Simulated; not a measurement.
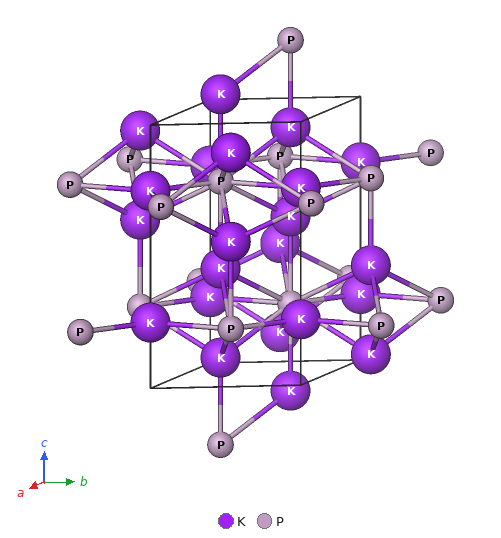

The figure gives a ball-and-stick picture of the atoms, viewed slightly off an axis. The wireframe shows the conventional unit cell. The first bonded neighbours in the surrounding cells are also shown.

K₃P, space group P6_3/mmc (No. 194), a = 5.674 Å, b = 5.674 Å, c = 10.035 Å, α = 90.00°, β = 90.00°, γ = 120.00°. Its origin is a structure listed in the Materials Project. Earlier steps of the study may have refined or changed the cell and positions. A calculation with the program used it as input.

This one geometry was computed with an electronic-structure code (DFT, plane waves, PAW) at six levels of theory: dielectric-dependent PBE0 (fraction 1/eps_inf of PBE), HSE06, LDA, r2SCAN, PBE0 and r2SCANh. It was relaxed beforehand with r2SCAN.

Which level gives the highest pressure at this volume, and what does that say about its equilibrium volume?

Answer. Highest: dielectric-dependent PBE0 (fraction 1/eps_inf of PBE) (0.2 GPa), HSE06 (0.1 GPa), r2SCAN (0.0 GPa), PBE0 (0.1 GPa) and r2SCANh (-0.1 GPa), which points to the largest equilibrium volume. Lowest, with the smallest volume: LDA (-1.4 GPa). Levels within 0.5 GPa of each other can't be told apart.

How does the band gap change with the level of theory?

Answer. LDA: a gap of 0.14 eV, indirect; r2SCAN: a gap of 0.61 eV, indirect; HSE06: a gap of 0.84 eV, indirect; dielectric-dependent PBE0 (fraction 1/eps_inf of PBE): a gap of 0.87 eV, indirect; r2SCANh: a gap of 1.00 eV, indirect; PBE0: a gap of 1.44 eV, indirect.

Collect the results in a table.

Answer.
| level | cutoff (eV) | k-mesh of the run's cell | gap (eV) | pressure (GPa) |
| --- | --- | --- | --- | --- |
| dielectric-dependent PBE0 (fraction 1/eps_inf of PBE) | 420 | 6×6×2 | 0.87 | 0.2 |
| HSE06 | 420 | 6×6×2 | 0.84 | 0.1 |
| LDA | 420 | 6×6×4 | 0.14 | -1.4 |
| r2SCAN | 500 | 6×6×4 | 0.61 | 0.0 |
| PBE0 | 420 | 6×6×2 | 1.44 | 0.1 |
| r2SCANh | 500 | 6×6×2 | 1.00 | -0.1 |

Gaps are taken on the k-mesh, the band path or extra points of each run.

Run times: 6 timed runs behind this (inputs of 8 atoms) took 8.5 s to 5.9 min of wall time each (median 79 s), on 2 threads of AMD EPYC 7R13 (Zen 3), plus one NVIDIA H100 GPU for 4 of the runs. Of these: LDA single point, 8.5 s on 2 threads; r2SCAN single point, 14 s on 2 threads; HSE06 single point, 74 s on one NVIDIA H100 GPU, with 2 threads; PBE0 single point, 85 s on one NVIDIA H100 GPU, with 2 threads; r2SCANh single point, 2.6 min on one NVIDIA H100 GPU, with 2 threads. The times give a sense of scale, and aren't a controlled comparison. The hosts were shared, so the times are rough. The program was a development build.
